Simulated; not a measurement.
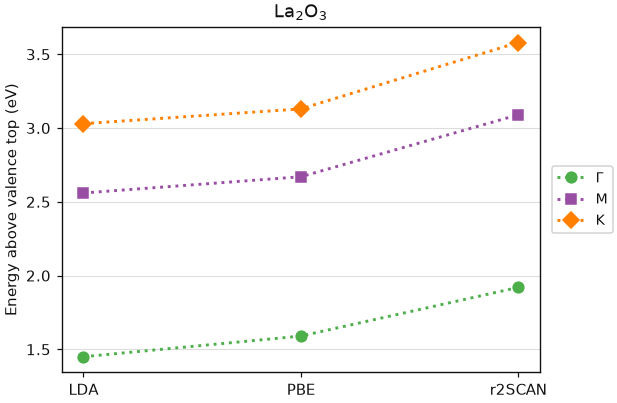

Lowest conduction level at each named k point, counted from the valence-band top at A, by several methods on one cell of La$_{2}$O$_{3}$, space group P6/mmm (No. 191), 5 atoms in the cell, relaxed with r2SCAN; a = 6.355 Å, c = 3.279 Å (hexagonal axes). All runs are without spin-orbit coupling and carry no moments.

```csv
method,program,Γ (eV),M (eV),K (eV)
LDA,unnamed code,1.45,2.56,3.03
PBE,unnamed code,1.59,2.67,3.13
r2SCAN,unnamed code,1.92,3.09,3.58
```

Question: Estimate the PBE0 values. It was run as: PBE0, built-in PAW set, 6×6×4 k mesh, 420 eV cutoff, fixed occupations.

Answer: Exact exchange opens the gap over the semilocal values shown, the highest of which is 1.92 eV (r2SCAN) at Γ. PBE0 gives 3.56 eV at Γ, 4.82 eV at M and 5.41 eV at K, which is +1.97 eV from PBE at Γ.

Question: Does PBE0 shift these levels rigidly from PBE?

Answer: The shifts are +1.97 eV at Γ, +2.15 eV at M and +2.28 eV at K, and at points that aren't plotted +2.49 eV (A), +2.25 eV (L) and +2.40 eV (H): over the named points that both runs hold, a spread of 0.52 eV on a mean of 2.26 eV, so one shift doesn't describe them.

Question: How do the methods rank at Γ?

Answer: From low to high: LDA 1.45, PBE 1.59, r2SCAN 1.92, PBE0 3.56 eV.

Settings. LDA: built-in PAW set, 6×6×8 k mesh, 420 eV cutoff, fixed occupations. PBE: built-in PAW set, 6×6×8 k mesh, 420 eV cutoff, Fermi-Dirac smearing of 0.02 eV. r2SCAN: built-in PAW set, 6×6×8 k mesh, 500 eV cutoff, fixed occupations.

These are four of the 5 methods that were run on this cell. Spin-orbit coupling is left out, which matters for La. The usual form of La2O3 is the A type (P-3m1). LDA, r2SCAN and PBE0: the PAW data sets were made with another functional. LDA, PBE and r2SCAN: semilocal functionals put the empty 4f levels of La too low. LDA, GGA and most meta-GGA functionals understate gaps. PBE0: the k mesh is coarse, so the values aren't converged, least of all with exact exchange.

Wall times with 5 atoms in the input: PBE single point, 2.6 s on 4 threads; r2SCAN single point, 5.8 s on 4 threads; LDA single point, 10 s on one thread; PBE0 single point, 2.4 min on one NVIDIA H100 GPU, with one thread. They ran on 1 to 4 threads of AMD EPYC 7R13 (Zen 3) or Intel Xeon Platinum 8259CL (Skylake/Cascade Lake), plus one NVIDIA H100 GPU for one of the runs. The times give a sense of scale, and aren't a controlled comparison. The hosts were shared, and the program was a development build.
